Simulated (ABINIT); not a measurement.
# SiO2: geometry relaxation (part 4 of 4)

The same run, continued: SiO2 (P6₄22, 9 atoms in the cell); Kohn-Sham DFT of a periodic cell, LDA, JTH PAW LDA v2.0, no spin polarisation (ABINIT 10.8.3); cutoff 625.86 eV, 4×4×4 k-mesh, fermi-dirac of 0.05 eV. The structure derives from a Materials Project entry.

Geometry of the input (Å; fractional positions):
```
5.0605  0.0000  0.0000
-2.5303  4.3825  0.0000
0.0000  0.0000  5.5414
Si 0.5000  0.0000  0.0000
Si 0.5000  0.5000  0.6667
Si -0.0000  0.5000  0.3333
O  0.2086  0.7914  0.1667
O  0.2086  0.4172  0.5000
O  0.4172  0.2086  0.8333
O  0.7914  0.2086  0.1667
O  0.7914  0.5828  0.5000
O  0.5828  0.7914  0.8333
```

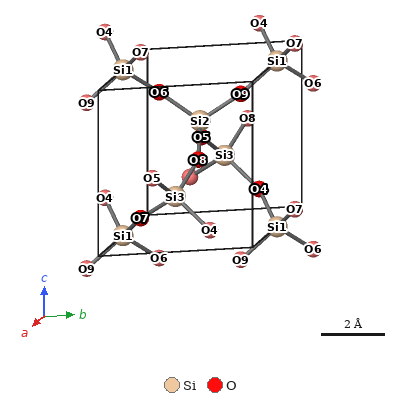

**Figure 1.** The geometry at step 2 of the log (ball-and-stick view of the cell of the calculation, seen slightly off an axis; neighbours outside the cell are drawn fainter; atoms are numbered from 1 in the order of the input).

The program's output, continued:
```
 Cartesian coordinates (xcart) [bohr]
  4.75417378149320E+00  1.46613274777846E-34  5.14309172452165E-16
  2.37708689074660E+00  4.11723526876942E+00  6.94872779222640E+00
 -2.37708689074660E+00  4.11723526876942E+00  3.47436389611320E+00
 -1.78375028919385E+00  6.51949573465663E+00  1.73718194805660E+00
 -9.84758398310943E-18  3.42994960576442E+00  5.21154584416980E+00
  2.97042349229935E+00  1.71497480288221E+00  8.68590974028299E+00
  6.53792407068705E+00  1.71497480288221E+00  1.73718194805660E+00
  4.75417378149320E+00  4.80452093177442E+00  5.21154584416980E+00
  1.78375028919385E+00  6.51949573465663E+00  8.68590974028299E+00
 Reduced coordinates (xred)
  5.00000000000000E-01  1.78048211004549E-35  4.93432455388958E-17
  5.00000000000000E-01  5.00000000000000E-01  6.66666666666667E-01
  8.96671194990404E-19  5.00000000000000E-01  3.33333333333333E-01
  2.08267768408919E-01  7.91732231591081E-01  1.66666666666667E-01
  2.08267768408919E-01  4.16535536817839E-01  5.00000000000000E-01
  4.16535536817839E-01  2.08267768408919E-01  8.33333333333333E-01
  7.91732231591081E-01  2.08267768408919E-01  1.66666666666667E-01
  7.91732231591081E-01  5.83464463182161E-01  5.00000000000000E-01
  5.83464463182161E-01  7.91732231591081E-01  8.33333333333333E-01
 Cartesian forces (fcart) [Ha/bohr]; max,rms= 9.62641E-06 4.53793E-06 (free atoms)
 -0.00000000000000E+00  1.02186488906577E-30 -7.57672419029426E-25
 -2.21240238291064E-30 -1.78826355586509E-30 -7.57672419029426E-25
  2.65488285949276E-30  1.53279733359865E-30  9.35349216212056E-25
 -8.33671754940815E-06  4.81320612131992E-06  8.56802581050439E-26
 -0.00000000000000E+00 -9.62641224263983E-06  1.15472695862036E-25
 -8.33671754940815E-06 -4.81320612131992E-06  8.88383985913151E-26
  8.33671754940815E-06 -4.81320612131992E-06  1.15479154227039E-25
 -0.00000000000000E+00  9.62641224263983E-06  8.56867164700465E-26
  8.33671754940815E-06  4.81320612131992E-06  8.88383985913151E-26
 Gradient of E wrt nuclear positions in reduced coordinates (gred)
 -0.00000000000000E+00 -8.41451632235746E-30  7.89728909326976E-24
  2.10362908058936E-29  4.20725816117873E-30  7.89728909326976E-24
 -2.52435489670724E-29  7.64533662508914E-46 -9.74923064119483E-24
  7.92684079942209E-05 -7.92684079942209E-05 -8.93053186109474E-25
 -0.00000000000000E+00  7.92684079942209E-05 -1.20358249646975E-24
  7.92684079942209E-05  6.31760439971761E-21 -9.25970773962536E-25
 -7.92684079942209E-05  7.92684079942209E-05 -1.20364981260033E-24
 -0.00000000000000E+00 -7.92684079942209E-05 -8.93120502240053E-25
 -7.92684079942209E-05 -6.31760439971761E-21 -9.25970773962536E-25
 Scale of Primitive Cell (acell) [bohr]
  9.50834756298640E+00  9.50834756296974E+00  1.04230916883396E+01
 Real space primitive translations (rprimd) [bohr]
  9.50834756298640E+00  0.00000000000000E+00  0.00000000000000E+00
 -4.75417378149320E+00  8.23447053753884E+00  0.00000000000000E+00
  0.00000000000000E+00  0.00000000000000E+00  1.04230916883396E+01
 Unitary Cell Volume (ucvol) [Bohr^3]=  8.16088553458406E+02
 Angles (23,13,12)= [degrees]
  9.00000000000000E+01  9.00000000000000E+01  1.20000000000058E+02
 Lengths [Bohr]
  9.50834756298640E+00  9.50834756296974E+00  1.04230916883396E+01
 Stress tensor in cartesian coordinates (strten) [Ha/bohr^3]
  5.82766359835240E-07  0.00000000000000E+00  0.00000000000000E+00
  0.00000000000000E+00  5.82766372980541E-07  0.00000000000000E+00
  0.00000000000000E+00  0.00000000000000E+00 -1.39483736806036E-06
 Total energy (etotal) [Ha]= -1.09424592421087E+02

 Difference of energy with previous step (new-old):
           Absolute (Ha)=-1.43933E-05
           Relative     =-1.31536E-07

 At Broyd/MD step   5, gradients are converged :
  max grad (force/stress) = 1.3948E-04 < tolmxf= 5.0000E-04 ha/bohr (free atoms)

================================================================================

 ----iterations are completed or convergence reached----

 Mean square residual over all n,k,spin=   16.069E-12; max=  24.128E-10
 reduced coordinates (array xred) for    9 atoms
       0.500000000000      0.000000000000      0.000000000000
       0.500000000000      0.500000000000      0.666666666667
       0.000000000000      0.500000000000      0.333333333333
       0.208267768409      0.791732231591      0.166666666667
       0.208267768409      0.416535536818      0.500000000000
       0.416535536818      0.208267768409      0.833333333333
       0.791732231591      0.208267768409      0.166666666667
       0.791732231591      0.583464463182      0.500000000000
       0.583464463182      0.791732231591      0.833333333333
 rms dE/dt=  4.3148E-05; max dE/dt=  7.9268E-05; dE/dt below (all hartree)
    1       0.000000000000     -0.000000000000      0.000000000000
    2       0.000000000000      0.000000000000      0.000000000000
    3      -0.000000000000      0.000000000000     -0.000000000000
    4       0.000079268408     -0.000079268408      0.000000000000
    5       0.000000000000      0.000079268408     -0.000000000000
    6       0.000079268408     -0.000000000000      0.000000000000
    7      -0.000079268408      0.000079268408     -0.000000000000
    8       0.000000000000     -0.000079268408      0.000000000000
    9      -0.000079268408     -0.000000000000      0.000000000000

 cartesian coordinates (angstrom) at end:
    1      2.51580042013199     0.00000000000000     0.00000000000000
    2      1.25790021006600     2.17874707468078     3.67710838991993
    3     -1.25790021006600     2.17874707468078     1.83855419495997
    4     -0.94392000234266     3.44996856701910     0.91927709747998
    5     -0.00000000000000     1.81505116468491     2.75783129243995
    6      1.57188041778934     0.90752558234245     4.59638548739991
    7      3.45972042247465     0.90752558234245     0.91927709747998
    8      2.51580042013199     2.54244298467665     2.75783129243995
    9      0.94392000234266     3.44996856701910     4.59638548739991

 cartesian forces (hartree/bohr) at end:
    1     -0.00000000000000     0.00000000000000    -0.00000000000000
    2     -0.00000000000000    -0.00000000000000    -0.00000000000000
    3      0.00000000000000     0.00000000000000     0.00000000000000
    4     -0.00000833671755     0.00000481320612     0.00000000000000
    5     -0.00000000000000    -0.00000962641224     0.00000000000000
    6     -0.00000833671755    -0.00000481320612     0.00000000000000
    7      0.00000833671755    -0.00000481320612     0.00000000000000
    8     -0.00000000000000     0.00000962641224     0.00000000000000
    9      0.00000833671755     0.00000481320612     0.00000000000000
 frms,max,avg= 4.5379343E-06 9.6264122E-06   0.000E+00  0.000E+00  0.000E+00 h/b

 cartesian forces (eV/Angstrom) at end:
    1     -0.00000000000000     0.00000000000000    -0.00000000000000
    2     -0.00000000000000    -0.00000000000000    -0.00000000000000
    3      0.00000000000000     0.00000000000000     0.00000000000000
    4     -0.00042869125265     0.00024750501012     0.00000000000000
    5     -0.00000000000000    -0.00049501002023     0.00000000000000
    6     -0.00042869125265    -0.00024750501012     0.00000000000000
    7      0.00042869125265    -0.00024750501012     0.00000000000000
    8     -0.00000000000000     0.00049501002023     0.00000000000000
    9      0.00042869125265     0.00024750501012     0.00000000000000
 frms,max,avg= 2.3334996E-04 4.9501002E-04   0.000E+00  0.000E+00  0.000E+00 e/A
 length scales=  9.508347562986  9.508347562970 10.423091688340 bohr
              =  5.031600840264  5.031600840255  5.515662584880 angstroms
 Fermi (or HOMO) energy (hartree) =   0.15012   Average Vxc (hartree)=  -0.34404
 Eigenvalues (hartree) for nkpt=  12  k points:
 kpt#   1, nband= 30, wtk=  0.01563, kpt=  0.0000  0.0000  0.0000 (reduced coord)
  -0.69573   -0.63934   -0.63934   -0.61567   -0.61378   -0.61378   -0.30479   -0.30479
  -0.20104   -0.19049   -0.18681   -0.18681   -0.09593   -0.09574   -0.09574   -0.08334
  -0.05158   -0.05124   -0.05124   -0.02412   -0.02412   -0.00473   -0.00473    0.00626
   0.21574    0.33608    0.33608    0.34559    0.34559    0.38059
      occupation numbers for kpt#   1
   2.00000    2.00000    2.00000    2.00000    2.00000    2.00000    2.00000    2.00000
   2.00000    2.00000    2.00000    2.00000    2.00000    2.00000    2.00000    2.00000
   2.00000    2.00000    2.00000    2.00000    2.00000    2.00000    2.00000    2.00000
   0.00000    0.00000    0.00000    0.00000    0.00000    0.00000
 prteigrs : prtvol=0 or 1, do not print more k-points.

--- !EnergyTerms
iteration_state     : {dtset: 1, itime: 5, icycle: 1, }
comment             : Components of total free energy in Hartree
kinetic             :  5.14846896164732E+01
hartree             :  4.19763353895654E+01
xc                  : -2.48312353607215E+01
Ewald energy        : -6.50360705962208E+01
psp_core            :  2.29551848958599E+00
local_psp           : -1.27013633853660E+02
PAW spherical_terms :  1.16997896738892E+01
internal            : -1.09424606641089E+02
'-kT*entropy'       :  3.75981243595613E-15
total_energy        : -1.09424606641089E+02
total_energy_eV     : -2.97759523612520E+03
...

--- !EnergyTermsDC
iteration_state     : {dtset: 1, itime: 5, icycle: 1, }
comment             : '"Double-counting" decomposition of free energy'
band_energy         : -1.15718461343080E+01
Ewald energy        : -6.50360705962208E+01
psp_core            :  2.29551848958599E+00
xc_dc               : -3.84662487218951E+01
PAW spherical_terms :  3.35405454175118E+00
internal            : -1.09424592421087E+02
'-kT*entropy'       :  3.75981243595613E-15
total_energy_dc     : -1.09424592421087E+02
total_energy_dc_eV  : -2.97759484917923E+03
...

--- !EnergyTermsWithPAWCore
iteration_state     : {dtset: 1, itime: 5, icycle: 1, }
comment             : 'Components of total free energy, including PAW core contributions'
Total energy        : -1.31649375230468E+03
Total energy DC     : -1.31649373808468E+03
Total energy (eV)   : -3.58236199843834E+04
Total energy DC (eV): -3.58236195974374E+04
...

 rms coord change=  3.1829E-04   atom, delta coord (reduced):
     1        0.000000000000      0.000000000000      0.000000000000
     2        0.000000000000      0.000000000000      0.000000000000
     3       -0.000000000000      0.000000000000      0.000000000000
     4       -0.000337601591      0.000337601591      0.000000000000
     5       -0.000337601591     -0.000675203182      0.000000000000
     6       -0.000675203182     -0.000337601591      0.000000000000
     7        0.000337601591     -0.000337601591      0.000000000000
     8        0.000337601591      0.000675203182      0.000000000000
     9        0.000675203182      0.000337601591      0.000000000000

 Cartesian components of stress tensor (hartree/bohr^3)
  sigma(1 1)=  5.82766360E-07  sigma(3 2)=  0.00000000E+00
  sigma(2 2)=  5.82766373E-07  sigma(3 1)=  0.00000000E+00
  sigma(3 3)= -1.39483737E-06  sigma(2 1)=  0.00000000E+00

-Cartesian components of stress tensor (GPa)         [Pressure=  2.2488E-03 GPa]
- sigma(1 1)=  1.71455783E-02  sigma(3 2)=  0.00000000E+00
- sigma(2 2)=  1.71455786E-02  sigma(3 1)=  0.00000000E+00
- sigma(3 3)= -4.10375322E-02  sigma(2 1)=  0.00000000E+00

== END DATASET(S) ==============================================================
================================================================================

 -outvars: echo values of variables after computation  --------
            acell      9.5083475630E+00  9.5083475630E+00  1.0423091688E+01 Bohr
           etotal     -1.0942459242E+02
            fcart     -0.0000000000E+00  1.0218648891E-30 -7.5767241903E-25
                      -2.2124023829E-30 -1.7882635559E-30 -7.5767241903E-25
                       2.6548828595E-30  1.5327973336E-30  9.3534921621E-25
                      -8.3367175494E-06  4.8132061213E-06  8.5680258105E-26
                      -0.0000000000E+00 -9.6264122426E-06  1.1547269586E-25
                      -8.3367175494E-06 -4.8132061213E-06  8.8838398591E-26
                       8.3367175494E-06 -4.8132061213E-06  1.1547915423E-25
                      -0.0000000000E+00  9.6264122426E-06  8.5686716470E-26
                       8.3367175494E-06  4.8132061213E-06  8.8838398591E-26
            rprim      1.0000000000E+00  0.0000000000E+00  0.0000000000E+00
                      -5.0000000000E-01  8.6602540378E-01  0.0000000000E+00
                       0.0000000000E+00  0.0000000000E+00  1.0000000000E+00
           strten      5.8276635984E-07  5.8276637298E-07 -1.3948373681E-06
                       0.0000000000E+00  0.0000000000E+00  0.0000000000E+00
           xangst      2.5158004201E+00  7.7584403776E-35  2.7216069324E-16
                       1.2579002101E+00  2.1787470747E+00  3.6771083899E+00
                      -1.2579002101E+00  2.1787470747E+00  1.8385541950E+00
                      -9.4392000234E-01  3.4499685670E+00  9.1927709748E-01
                      -5.2111170228E-18  1.8150511647E+00  2.7578312924E+00
                       1.5718804178E+00  9.0752558234E-01  4.5963854874E+00
                       3.4597204225E+00  9.0752558234E-01  9.1927709748E-01
                       2.5158004201E+00  2.5424429847E+00  2.7578312924E+00
                       9.4392000234E-01  3.4499685670E+00  4.5963854874E+00
             xred      5.0000000000E-01  1.7804821100E-35  4.9343245539E-17
                       5.0000000000E-01  5.0000000000E-01  6.6666666667E-01
                       8.9667119499E-19  5.0000000000E-01  3.3333333333E-01
                       2.0826776841E-01  7.9173223159E-01  1.6666666667E-01
                       2.0826776841E-01  4.1653553682E-01  5.0000000000E-01
                       4.1653553682E-01  2.0826776841E-01  8.3333333333E-01
                       7.9173223159E-01  2.0826776841E-01  1.6666666667E-01
                       7.9173223159E-01  5.8346446318E-01  5.0000000000E-01
                       5.8346446318E-01  7.9173223159E-01  8.3333333333E-01
 Calculation completed.
```

Trajectory as extended XYZ (Å, eV, eV/Å), 5 frames, from step=0 to step=4:
```
9
Lattice="5.0605 0.0000 0.0000 -2.5303 4.3825 0.0000 0.0000 0.0000 5.5414" Properties=species:S:1:pos:R:3:forces:R:3 step=0 energy=-2977.57846
Si    2.5303    0.0000    0.0000    0.0000   0.0000   0.0000
Si    1.2651    2.1913    3.6942    0.0000   0.0000   0.0000
Si   -1.2651    2.1913    1.8471    0.0000   0.0000   0.0000
O    -0.9468    3.4683    0.9236    0.0805  -0.0465   0.0000
O     0.0000    1.8284    2.7707    0.0000   0.0930   0.0000
O     1.5835    0.9142    4.6178    0.0805   0.0465   0.0000
O     3.4770    0.9142    0.9236   -0.0805   0.0465   0.0000
O     2.5303    2.5541    2.7707    0.0000  -0.0930   0.0000
O     0.9468    3.4683    4.6178   -0.0805  -0.0465   0.0000
9
Lattice="5.0461 0.0000 0.0000 -2.5231 4.3701 0.0000 0.0000 0.0000 5.5260" Properties=species:S:1:pos:R:3:forces:R:3 step=1 energy=-2977.59162
Si    2.5231    0.0000    0.0000    0.0000   0.0000   0.0000
Si    1.2615    2.1850    3.6840    0.0000   0.0000   0.0000
Si   -1.2615    2.1850    1.8420    0.0000   0.0000   0.0000
O    -0.9433    3.4580    0.9210    0.0155  -0.0089   0.0000
O     0.0000    1.8242    2.7630    0.0000   0.0179   0.0000
O     1.5798    0.9121    4.6050    0.0155   0.0089   0.0000
O     3.4663    0.9121    0.9210   -0.0155   0.0089   0.0000
O     2.5231    2.5459    2.7630    0.0000  -0.0179   0.0000
O     0.9433    3.4580    4.6050   -0.0155  -0.0089   0.0000
9
Lattice="5.0356 0.0000 0.0000 -2.5178 4.3609 0.0000 0.0000 0.0000 5.5150" Properties=species:S:1:pos:R:3:forces:R:3 step=2 energy=-2977.59439
Si    2.5178    0.0000    0.0000    0.0000   0.0000   0.0000
Si    1.2589    2.1805    3.6767    0.0000   0.0000   0.0000
Si   -1.2589    2.1805    1.8383    0.0000   0.0000   0.0000
O    -0.9410    3.4506    0.9192   -0.0296   0.0171   0.0000
O     0.0000    1.8207    2.7575    0.0000  -0.0341   0.0000
O     1.5768    0.9103    4.5959   -0.0296  -0.0171   0.0000
O     3.4588    0.9103    0.9192    0.0296  -0.0171   0.0000
O     2.5178    2.5402    2.7575    0.0000   0.0341   0.0000
O     0.9410    3.4506    4.5959    0.0296   0.0171   0.0000
9
Lattice="5.0353 0.0000 0.0000 -2.5176 4.3607 0.0000 0.0000 0.0000 5.5151" Properties=species:S:1:pos:R:3:forces:R:3 step=3 energy=-2977.59446
Si    2.5176    0.0000    0.0000    0.0000   0.0000   0.0000
Si    1.2588    2.1803    3.6768    0.0000   0.0000   0.0000
Si   -1.2588    2.1803    1.8384    0.0000   0.0000   0.0000
O    -0.9413    3.4506    0.9192   -0.0269   0.0155   0.0000
O     0.0000    1.8203    2.7576    0.0000  -0.0310   0.0000
O     1.5764    0.9101    4.5959   -0.0269  -0.0155   0.0000
O     3.4589    0.9101    0.9192    0.0269  -0.0155   0.0000
O     2.5176    2.5404    2.7576    0.0000   0.0310   0.0000
O     0.9413    3.4506    4.5959    0.0269   0.0155   0.0000
9
Lattice="5.0316 0.0000 0.0000 -2.5158 4.3575 0.0000 0.0000 0.0000 5.5157" Properties=species:S:1:pos:R:3:forces:R:3 step=4 energy=-2977.59485
Si    2.5158    0.0000    0.0000    0.0000   0.0000   0.0000
Si    1.2579    2.1787    3.6771    0.0000   0.0000   0.0000
Si   -1.2579    2.1787    1.8386    0.0000   0.0000   0.0000
O    -0.9439    3.4500    0.9193   -0.0004   0.0002   0.0000
O     0.0000    1.8151    2.7578    0.0000  -0.0005   0.0000
O     1.5719    0.9075    4.5964   -0.0004  -0.0002   0.0000
O     3.4597    0.9075    0.9193    0.0004  -0.0002   0.0000
O     2.5158    2.5424    2.7578    0.0000   0.0005   0.0000
O     0.9439    3.4500    4.5964    0.0004   0.0002   0.0000
```

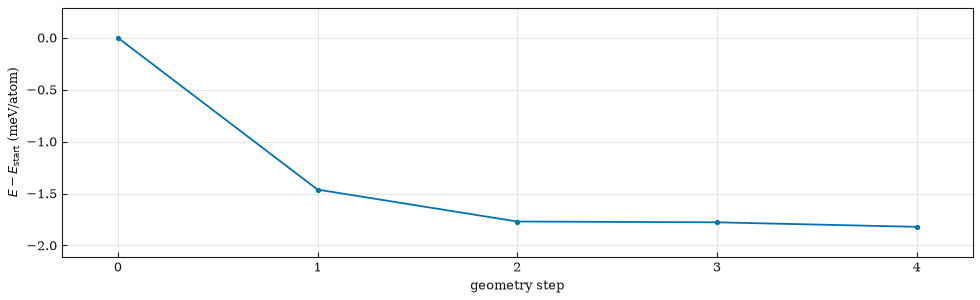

**Figure 2.** Progress of the relaxation, step by step (steps are counted from 0).

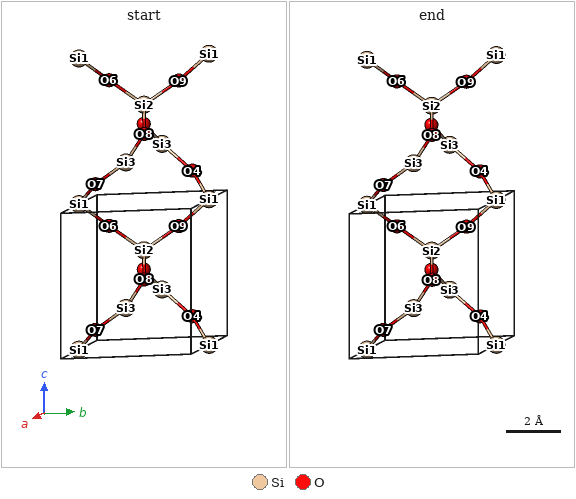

**Figure 3.** Before (left) and after (right) the relaxation, at one scale (ball-and-stick view of the cell of the calculation, repeated 1 × 1 × 2, seen slightly off an axis). No atom moves by more than 0.005 Å relative to the cell. Cell: a = b 5.061 → 5.032 Å (−0.6 %), c 5.541 → 5.516 Å (−0.5 %). Volume −1.6 %. Among the contacts that change: Si1–O4 1.608 → 1.600 Å. The space group stays P6_422 (No. 181). The energy falls by 1.8 meV per atom in 4 geometry steps. The largest force component goes from 0.093 to 0.00049 eV/Å. (Atoms are counted from 1 in the order of the input.)

Summary:

| quantity | value |
| --- | --- |
| outcome | converged |
| space group (tolerance 0.01 Å) | P6₄22 (181) |
| electrons treated | 48 |
| free energy | −2977.5948 eV |
| Fermi energy | 4.085 eV |
| gap on the k-point mesh | 5.51 eV |
| pressure | 0.00 GPa |
| final volume | 120.93 Å³ |
| largest force (length of the vector) at the end | under 0.001 eV/Å |
| final cell | a = 5.032 Å, b = 5.032 Å, c = 5.516 Å, α = 90.00°, β = 90.00°, γ = 120.00° |
| hardware | 1 thread of Arm Neoverse V1, 24 GiB of memory available, shared host |
| wall time | 5.8 min |
| peak memory | 0.17 GiB |
